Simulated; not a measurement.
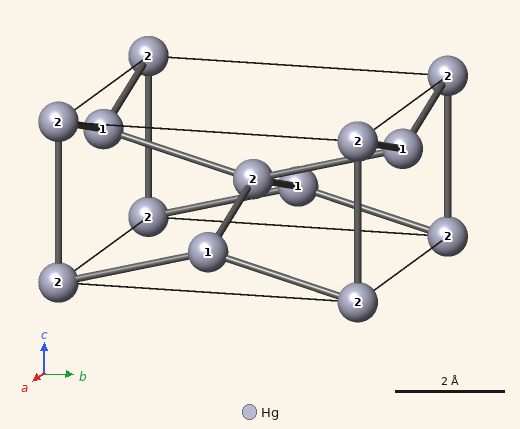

The starting point is solid Hg (set up in I4_1/amd). Style: ball-and-stick. Shown: the conventional cell (2 times the calculation's cell), slightly off an axis. Lengths and directions refer to the drawn axes.

Level of theory: DFT PBEsol, scalar-relativistic, plane waves, PAW. (plane-wave cutoff 420 eV; occupations gaussian; smearing width 0.1 eV; no spin polarisation) The k-mesh is chosen for each cell (16×16×16, 14×14×14).

Now this is done to it. Every mercury atom is replaced by thallium, which gives Tl. Cell and atoms are relaxed again (to zero pressure within 0.1 GPa, forces under 0.01 eV/Å).

### Predict the response.

The volume per atom goes from 24.89 to 30.13 Å³. The volume changes by +21.0 %, with a = b 5.738 → 6.115 Å (+6.6 %), c 3.025 → 3.223 Å (+6.6 %). The space group stays I4_1/amd (No. 141).

Drawn alike, the variant:

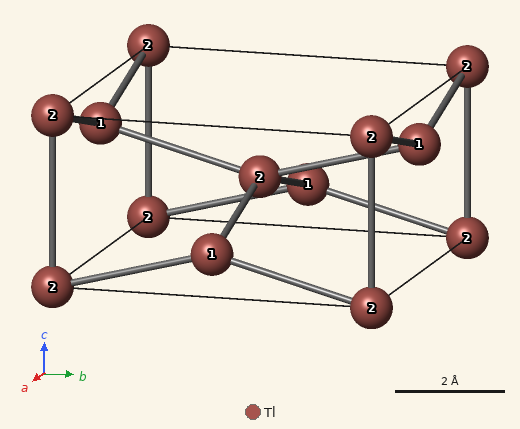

Run times: of two of the runs behind this (PBEsol cell relaxation; inputs of 2 atoms), the shorter needed 48 s of wall time and the longer 3.1 min, on one thread (processor not recorded). The program was a development build.
